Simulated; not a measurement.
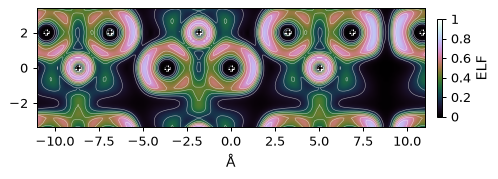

The electron localisation function on a plane through atoms (crosses mark nuclei in the plane).

The calculation used DFT PBE+D3(BJ), scalar-relativistic, plane waves, PAW.

Candidates:
A. SnSe2, a = 3.84 Å, b = 3.84 Å, c = 6.01 Å, α = 90.00°, β = 90.00°, γ = 120.00°. Space group P-3m1.
B. Te2W, a = 3.50 Å, b = 3.50 Å, c = 21.36 Å, α = 90.00°, β = 90.00°, γ = 120.00°. Space group P-6m2; a cell that goes back to a database of computed crystals (as listed there, or changed since), not necessarily the ambient phase.
C. Hf12H5CN13 (slab), a = 6.39 Å, b = 6.39 Å, c = 24.92 Å, α = 90.00°, β = 90.00°, γ = 90.00°. Relaxed with some atoms or directions held in place (force components of up to 1.3 eV/Å remain).

Which candidate gave the map?

Answer. Candidate B: Te2W on the (110) plane of the conventional cell, which holds Te and W. Te–W (2.72 Å): the ELF is about 0.60 at the midpoint.

Timing: 3 timed runs behind this (inputs of 3 to 31 atoms) took 3.5 s to 43 min of wall time each, on 4 threads of Intel Xeon 6975P-C (Granite Rapids) or Intel Xeon Platinum 8259CL (Skylake/Cascade Lake). The hosts were shared, so the times are rough. The program was a development build.
